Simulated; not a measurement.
Geometry relaxation, with input and output: SrMg$_{15}$O$_{16}$ (part 2 of 2)

Continued. System: SrMg$_{15}$O$_{16}$ (defect cell, 32 atoms in the cell). Method: DFT PBE, scalar-relativistic, plane waves, PAW, no spin polarisation; cutoff 420 eV, 2×2×2 k-mesh, Gaussian smearing of 0.02 eV. The structure derives from a Materials Project entry. It belongs to a series of runs on one base structure; here: Sr_Mg, charge +0, atoms relaxed at the host's cell.

Output, continued:
```
  k-point 0: bands = ["-64.1648", "-64.1648", "-64.1648", "-64.1640", "-64.1610", "-64.1610", "-64.1610", "-64.1610", "-64.1610", "-64.1602", "-64.1602", "-64.1602", "-63.4133", "-63.4133", "-63.4133", "-30.9604", "-30.9563", "-30.9563", "-30.9563", "-30.9501", "-30.9501", "-30.9501", "-30.9423", "-30.9423", "-30.9423", "-30.9363", "-30.9363", "-30.9363", "-30.9363", "-30.9363", "-30.9338", "-30.9269", "-30.9269", "-30.9172", "-30.9172", "-30.9172", "-30.9106", "-30.9106", "-30.9106", "-30.9090", "-30.9090", "-30.9090", "-30.9034", "-30.9034", "-30.9034", "-30.8993", "-30.8993", "-30.8970", "-30.8919", "-30.8919", "-30.8919", "-30.1956", "-30.1956", "-30.1956", "-30.1950", "-30.1950", "-30.1950", "-30.1487", "-30.1478", "-30.1478", "-22.3913", "-8.4720", "-8.4720", "-8.4720", "-8.0149", "-7.7652", "-7.7652", "-7.7652", "-7.5157", "-7.5157", "-7.5143", "-7.5143", "-7.5143", "-7.4518", "-7.4518", "-7.4518", "-7.3321", "-4.1648", "-4.1648", "-4.1648", "4.4807", "4.4807", "4.4807", "4.5743", "4.5743", "4.5743", "4.5831", "4.5831", "4.9697", "4.9697", "4.9697", "5.1738", "5.7407", "5.7407", "5.7407", "5.9409", "6.2448", "6.2448", "6.3389", "6.3389", "6.3389", "6.3546", "6.3546", "6.3546", "6.9285", "6.9285", "6.9285", "6.9338", "7.0670", "7.0670", "7.2837", "7.3109", "7.3109", "7.3109", "7.3937", "7.3937", "7.3937", "7.7751", "7.7751", "7.7751", "7.8637", "7.8637", "8.0255", "8.0255", "8.0255", "8.1214", "8.1214", "8.1214", "15.1408", "15.3927", "15.3927", "15.3927", "15.8018", "15.8018", "15.8018", "17.7772", "17.7772", "18.0623", "18.0623", "18.0623", "18.0728", "18.0728", "18.0728", "18.0837", "18.6014", "18.6014", "18.6014", "19.5101", "19.5101", "19.9770", "19.9770", "19.9770", "20.0024", "20.0024", "20.0024", "20.0145", "20.7976", "20.8371", "20.8371", "20.8371"]
  k-point 1: bands = ["-64.1662", "-64.1639", "-64.1639", "-64.1626", "-64.1620", "-64.1620", "-64.1620", "-64.1616", "-64.1602", "-64.1602", "-64.1602", "-64.1595", "-63.4133", "-63.4133", "-63.4133", "-30.9626", "-30.9585", "-30.9519", "-30.9519", "-30.9484", "-30.9484", "-30.9482", "-30.9449", "-30.9442", "-30.9442", "-30.9439", "-30.9424", "-30.9390", "-30.9331", "-30.9331", "-30.9327", "-30.9246", "-30.9246", "-30.9233", "-30.9155", "-30.9118", "-30.9118", "-30.9093", "-30.9091", "-30.9083", "-30.9071", "-30.9071", "-30.9049", "-30.9039", "-30.9013", "-30.8997", "-30.8990", "-30.8990", "-30.8954", "-30.8954", "-30.8891", "-30.1961", "-30.1961", "-30.1953", "-30.1953", "-30.1945", "-30.1945", "-30.1481", "-30.1481", "-30.1481", "-22.3913", "-8.6535", "-8.2326", "-8.2326", "-8.0779", "-8.0174", "-7.8023", "-7.8023", "-7.6926", "-7.6759", "-7.4889", "-7.4604", "-7.4604", "-7.3792", "-7.3663", "-7.3561", "-7.3008", "-4.1649", "-4.1494", "-4.1494", "4.1589", "4.1745", "4.1745", "4.5355", "4.7663", "4.7663", "4.9050", "4.9546", "4.9576", "4.9576", "5.3065", "5.3192", "5.3380", "5.3380", "5.5454", "5.7155", "6.0046", "6.0046", "6.0839", "6.6106", "6.6525", "6.6525", "6.7918", "6.9258", "7.0370", "7.0475", "7.0637", "7.1154", "7.1154", "7.1667", "7.1667", "7.2270", "7.2487", "7.2487", "7.4556", "7.4722", "7.4722", "7.5681", "7.6106", "7.6402", "7.6402", "7.7334", "7.8193", "7.9460", "7.9460", "8.0794", "8.2003", "8.2003", "14.1337", "15.6660", "15.7536", "15.7536", "16.6477", "16.6477", "16.7233", "16.7633", "16.7812", "16.9953", "17.1871", "17.1871", "17.7688", "18.6251", "18.7696", "18.7714", "18.8327", "18.8327", "19.1652", "19.2489", "19.2489", "19.5383", "19.5691", "19.8931", "20.0830", "20.0830", "20.2679", "20.3318", "20.3941", "20.3941", "20.7549", "20.7549"]
--- Relaxed structure (4 steps of the walk, 4 accepted, 0 SCFs on fresh bases) ---
  F+E_penalty+E_count = -41524.04317582 eV   max|allowed force component| = 3.379e-3 eV/Å
  atoms:
    - { symbol: Sr, position: [0.25, 0.75, 0.0] }
    - { symbol: Mg, position: [0.5044478461750965, 0.75, 0.7455521538249035] }
    - { symbol: Mg, position: [0.75, 0.75, 0.5] }
    - { symbol: Mg, position: [-0.00444784617509647, 0.004447846175096415, 1.0] }
    - { symbol: Mg, position: [0.2500000000000001, 0.004447846175096581, 0.7455521538249035] }
    - { symbol: Mg, position: [-0.004447846175096581, 0.7499999999999998, 0.2544478461750964] }
    - { symbol: Mg, position: [0.75, 0.25, 0.0] }
    - { symbol: Mg, position: [0.5044478461750964, 0.004447846175096576, 0.5088956923501929] }
    - { symbol: Mg, position: [0.758895692350193, 0.004447846175096581, 0.2544478461750964] }
    - { symbol: Mg, position: [-0.004447846175096581, 0.24110430764980695, 0.7455521538249035] }
    - { symbol: Mg, position: [0.5044478461750965, 0.4955521538249034, 0.0] }
    - { symbol: Mg, position: [0.25, 0.25, 0.5] }
    - { symbol: Mg, position: [0.741104307649807, 0.49555215382490336, 0.7455521538249035] }
    - { symbol: Mg, position: [0.5044478461750965, 0.25889569235019316, 0.2544478461750966] }
    - { symbol: Mg, position: [-0.004447846175096575, 0.49555215382490353, 0.49110430764980695] }
    - { symbol: Mg, position: [0.25, 0.4955521538249034, 0.2544478461750966] }
    - { symbol: O, position: [0.25, 0.019299783717141975, 0.26929978371714197] }
    - { symbol: O, position: [0.519299783717142, 0.01929978371714197, 0.0] }
    - { symbol: O, position: [0.75, 3.9189507487099155e-19, 0.75] }
    - { symbol: O, position: [4.110119077915282e-19, 0.25, 0.25] }
    - { symbol: O, position: [0.25, 0.25, 3.441029925696512e-19] }
    - { symbol: O, position: [0.0, 0.0, 0.5] }
    - { symbol: O, position: [0.75, 0.5, 0.25] }
    - { symbol: O, position: [0.5, 0.25, 0.75] }
    - { symbol: O, position: [0.75, 0.25, 0.5] }
    - { symbol: O, position: [-0.019299783717142, 0.480700216282858, 0.0] }
    - { symbol: O, position: [0.519299783717142, 0.75, 0.26929978371714197] }
    - { symbol: O, position: [0.25, 0.48070021628285803, 0.730700216282858] }
    - { symbol: O, position: [0.75, 0.75, 3.441029925696512e-19] }
    - { symbol: O, position: [0.5, 0.5, 0.5] }
    - { symbol: O, position: [-0.019299783717141982, 0.75, 0.730700216282858] }
    - { symbol: O, position: [0.25, 0.75, 0.5] }
```

Trajectory as extended XYZ (Å, eV, eV/Å), 3 of the 4 frames kept, from step=1 to step=4:
```
32
Lattice="4.2536 -4.2536 4.2536 -4.2536 4.2536 4.2536 -4.2536 -4.2536 -4.2536" Properties=species:S:1:pos:R:3:forces:R:3 step=1 energy=-41521.95712
Sr   -2.1268    2.1268    4.2536    0.0000   0.0000   0.0000
Mg   -4.2536   -2.1268    2.1268    0.2651   0.0000   0.2651
Mg   -2.1268   -2.1268    4.2536    0.0000   0.0000   0.0000
Mg   -4.2536   -4.2536   -4.2536   -0.2651   0.2651   0.0000
Mg   -2.1268   -4.2536   -2.1268    0.0000   0.2651   0.2651
Mg   -4.2536    2.1268    2.1268   -0.2651   0.0000  -0.2651
Mg    2.1268   -2.1268    4.2536    0.0000   0.0000   0.0000
Mg    0.0000   -4.2536    0.0000   -0.2651  -0.2651   0.0000
Mg    2.1268   -4.2536    2.1268    0.0000  -0.2651   0.2651
Mg   -4.2536   -2.1268   -2.1268    0.2651   0.0000  -0.2651
Mg    0.0000    0.0000    4.2536    0.2651  -0.2651   0.0000
Mg   -2.1268   -2.1268    0.0000    0.0000   0.0000   0.0000
Mg   -2.1268   -4.2536    2.1268    0.0000   0.2651  -0.2651
Mg    0.0000   -2.1268    2.1268   -0.2651   0.0000   0.2651
Mg   -4.2536    0.0000    0.0000    0.2651   0.2651   0.0000
Mg   -2.1268    0.0000    2.1268    0.0000  -0.2651  -0.2651
O     0.0000   -2.1268    0.0000   -4.1020   0.0000   0.0000
O     2.1268   -2.1268    2.1268    0.0000   0.0000   4.1020
O     0.0000   -6.3804    0.0000    0.0000   0.0000   0.0000
O    -2.1268    0.0000    0.0000    0.0000   0.0000   0.0000
O     0.0000    0.0000    2.1268    0.0000   0.0000   0.0000
O    -2.1268   -2.1268   -2.1268    0.0000   0.0000   0.0000
O     0.0000   -2.1268    4.2536    0.0000   0.0000   0.0000
O    -2.1268   -4.2536    0.0000    0.0000   0.0000   0.0000
O     0.0000   -4.2536    2.1268    0.0000   0.0000   0.0000
O    -2.1268    2.1268    2.1268    0.0000   0.0000  -4.1020
O    -2.1268    0.0000    4.2536    0.0000  -4.1020   0.0000
O    -4.2536   -2.1268    0.0000    4.1020   0.0000   0.0000
O     0.0000    0.0000    6.3804    0.0000   0.0000   0.0000
O    -2.1268   -2.1268    2.1268    0.0000   0.0000   0.0000
O    -6.3804    0.0000    0.0000    0.0000   4.1020   0.0000
O    -4.2536    0.0000    2.1268    0.0000   0.0000   0.0000
32
Lattice="4.2536 -4.2536 4.2536 -4.2536 4.2536 4.2536 -4.2536 -4.2536 -4.2536" Properties=species:S:1:pos:R:3:forces:R:3 step=3 energy=-41524.03775
Sr   -2.1268    2.1268    4.2536    0.0000   0.0000   0.0000
Mg   -4.2207   -2.1268    2.1597    0.0857   0.0000   0.0857
Mg   -2.1268   -2.1268    4.2536    0.0000   0.0000   0.0000
Mg   -4.2865   -4.2207   -4.2536   -0.0857   0.0857   0.0000
Mg   -2.1268   -4.2207   -2.0939    0.0000   0.0857   0.0857
Mg   -4.2865    2.1268    2.0939   -0.0857   0.0000  -0.0857
Mg    2.1268   -2.1268    4.2536    0.0000   0.0000   0.0000
Mg   -0.0329   -4.2865    0.0000   -0.0857  -0.0857   0.0000
Mg    2.1268   -4.2865    2.1597    0.0000  -0.0857   0.0857
Mg   -4.2207   -2.1268   -2.1597    0.0857   0.0000  -0.0857
Mg    0.0329   -0.0329    4.2536    0.0857  -0.0857   0.0000
Mg   -2.1268   -2.1268    0.0000    0.0000   0.0000   0.0000
Mg   -2.1268   -4.2207    2.0939    0.0000   0.0857  -0.0857
Mg   -0.0329   -2.1268    2.1597   -0.0857   0.0000   0.0857
Mg   -4.2207    0.0329    0.0000    0.0857   0.0857   0.0000
Mg   -2.1268   -0.0329    2.0939    0.0000  -0.0857  -0.0857
O    -0.1616   -2.1268    0.0000   -0.0188   0.0000   0.0000
O     2.1268   -2.1268    2.2884    0.0000   0.0000   0.0188
O     0.0000   -6.3804    0.0000    0.0000   0.0000   0.0000
O    -2.1268    0.0000    0.0000    0.0000   0.0000   0.0000
O     0.0000    0.0000    2.1268    0.0000   0.0000   0.0000
O    -2.1268   -2.1268   -2.1268    0.0000   0.0000   0.0000
O     0.0000   -2.1268    4.2536    0.0000   0.0000   0.0000
O    -2.1268   -4.2536    0.0000    0.0000   0.0000   0.0000
O     0.0000   -4.2536    2.1268    0.0000   0.0000   0.0000
O    -2.1268    2.1268    1.9652    0.0000   0.0000  -0.0188
O    -2.1268   -0.1616    4.2536    0.0000  -0.0188   0.0000
O    -4.0920   -2.1268    0.0000    0.0188   0.0000   0.0000
O     0.0000    0.0000    6.3804    0.0000   0.0000   0.0000
O    -2.1268   -2.1268    2.1268    0.0000   0.0000   0.0000
O    -6.3804    0.1616    0.0000    0.0000   0.0188   0.0000
O    -4.2536    0.0000    2.1268    0.0000   0.0000   0.0000
32
Lattice="4.2536 -4.2536 4.2536 -4.2536 4.2536 4.2536 -4.2536 -4.2536 -4.2536" Properties=species:S:1:pos:R:3:forces:R:3 step=4 energy=-41524.04318
Sr   -2.1268    2.1268    4.2536    0.0000   0.0000   0.0000
Mg   -4.2158   -2.1268    2.1646    0.0026   0.0000   0.0026
Mg   -2.1268   -2.1268    4.2536    0.0000   0.0000   0.0000
Mg   -4.2914   -4.2158   -4.2536   -0.0026   0.0026   0.0000
Mg   -2.1268   -4.2158   -2.0890    0.0000   0.0026   0.0026
Mg   -4.2914    2.1268    2.0890   -0.0026   0.0000  -0.0026
Mg    2.1268   -2.1268    4.2536    0.0000   0.0000   0.0000
Mg   -0.0378   -4.2914    0.0000   -0.0026  -0.0026   0.0000
Mg    2.1268   -4.2914    2.1646    0.0000  -0.0026   0.0026
Mg   -4.2158   -2.1268   -2.1646    0.0026   0.0000  -0.0026
Mg    0.0378   -0.0378    4.2536    0.0026  -0.0026   0.0000
Mg   -2.1268   -2.1268    0.0000    0.0000   0.0000   0.0000
Mg   -2.1268   -4.2158    2.0890    0.0000   0.0026  -0.0026
Mg   -0.0378   -2.1268    2.1646   -0.0026   0.0000   0.0026
Mg   -4.2158    0.0378    0.0000    0.0026   0.0026   0.0000
Mg   -2.1268   -0.0378    2.0890    0.0000  -0.0026  -0.0026
O    -0.1642   -2.1268    0.0000   -0.0034   0.0000   0.0000
O     2.1268   -2.1268    2.2910    0.0000   0.0000   0.0034
O     0.0000   -6.3804    0.0000    0.0000   0.0000   0.0000
O    -2.1268    0.0000    0.0000    0.0000   0.0000   0.0000
O     0.0000    0.0000    2.1268    0.0000   0.0000   0.0000
O    -2.1268   -2.1268   -2.1268    0.0000   0.0000   0.0000
O     0.0000   -2.1268    4.2536    0.0000   0.0000   0.0000
O    -2.1268   -4.2536    0.0000    0.0000   0.0000   0.0000
O     0.0000   -4.2536    2.1268    0.0000   0.0000   0.0000
O    -2.1268    2.1268    1.9626    0.0000   0.0000  -0.0034
O    -2.1268   -0.1642    4.2536    0.0000  -0.0034   0.0000
O    -4.0894   -2.1268    0.0000    0.0034   0.0000   0.0000
O     0.0000    0.0000    6.3804    0.0000   0.0000   0.0000
O    -2.1268   -2.1268    2.1268    0.0000   0.0000   0.0000
O    -6.3804    0.1642    0.0000    0.0000   0.0034   0.0000
O    -4.2536    0.0000    2.1268    0.0000   0.0000   0.0000
```

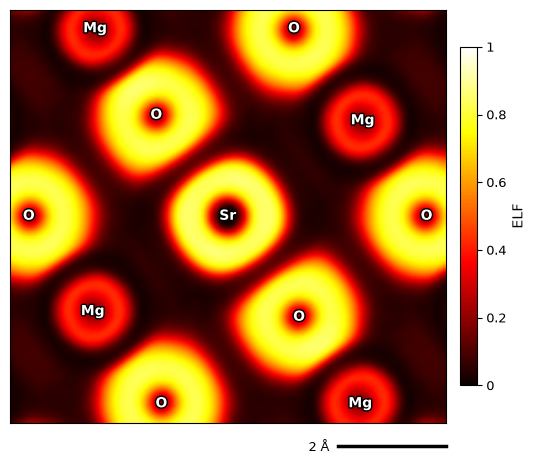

ELF on the (101̄) plane of the calculation cell. The section cuts through Sr, Mg and O sites. Mg–O (1.96 Å): the ELF is about 0.35 at the midpoint. Sr–O (2.29 Å): the ELF is about 0.15 at the midpoint. The strong features right at Sr lie inside the PAW spheres (semicore, d or f shells) and say nothing about bonding. The plotted fields are those of the smooth pseudo-waves, so they aren't physical inside the PAW spheres.

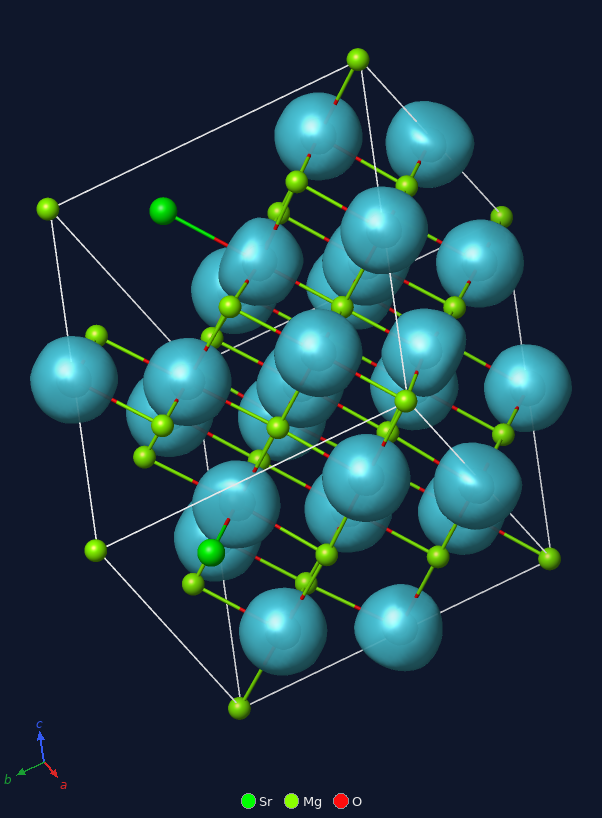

Isosurface of the ELF at 0.7 (cyan), seen at an oblique angle. Only the valence region is drawn (cores and ρ < 0.01 e/Å³ removed). Sticks mark near contacts. The outline is the calculation cell. Profiles from the grid: Mg–O (1.96 Å): the ELF is about 0.35 at the midpoint. Sr–O (2.29 Å): the ELF is about 0.15 at the midpoint.

Summary:

```csv
quantity,value
outcome,converged
electrons treated,256
free energy,−41524.0432 eV
Fermi energy,11.167 eV
gap on the k-point mesh,5.93 eV
final volume,307.84 Å³
largest force (length of the vector) at the end,0.004 eV/Å
hardware,"8 threads of Arm Neoverse V1, 112 GiB of memory available, shared host"
wall time,8.6 s (CPU time 60 s)
peak memory,0.78 GiB
```
